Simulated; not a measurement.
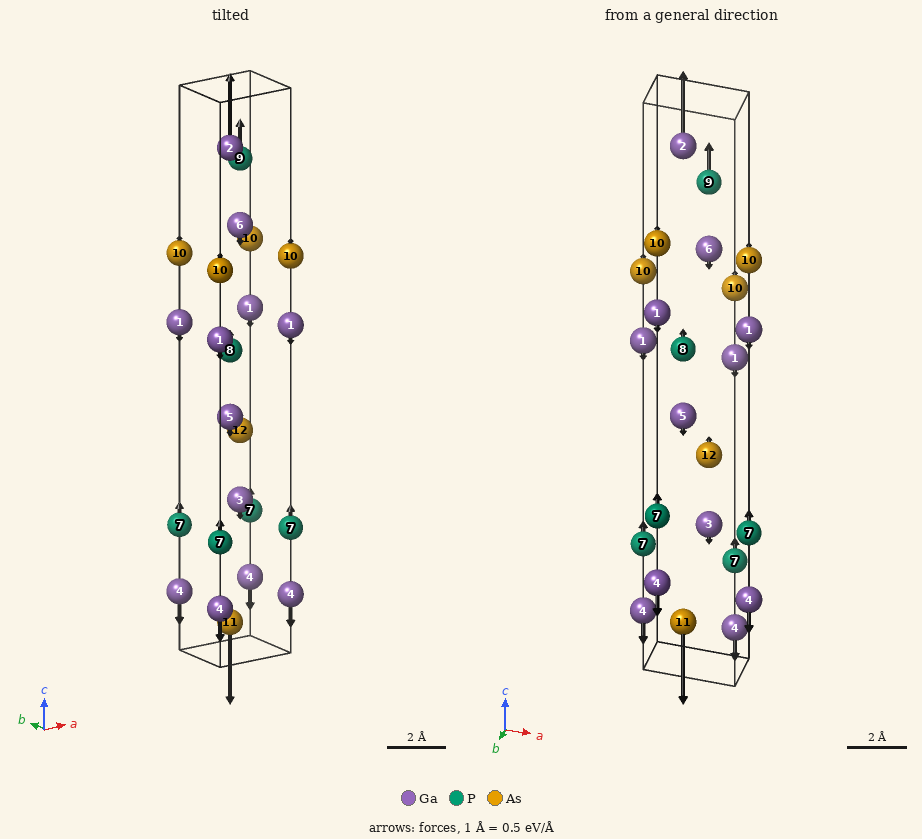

A spheres-only picture of a crystal structure, seen slightly off an axis and from a general direction. Lines trace the edges of the simulation cell. The arrows are the computed forces on the atoms.

System: Ga₂AsP. Theory: DFT r2SCAN, scalar-relativistic, plane waves, PAW. Numerical settings: a basis cut at 500 eV, an 8×8×2 mesh of k-points, Gaussian smearing of 0.05 eV, no spin polarisation.

Question: Are the forces small enough to call this converged?

Answer: No. The atoms still feel forces of up to about 1.3 eV/Å, far above a usual threshold of 0.01 to 0.03 eV/Å.

The model was built from a structure listed in the Materials Project. The cell was then strained or its atoms displaced on purpose. It went into a calculation with the program.

Timing: the r2SCAN single point behind this (12 atoms in its input) took 18 s of wall time on 2 threads of AMD EPYC 9R45 (Zen 5), with a peak memory of 1.2 GiB. The host was shared, so the time is rough. The program was a development build.
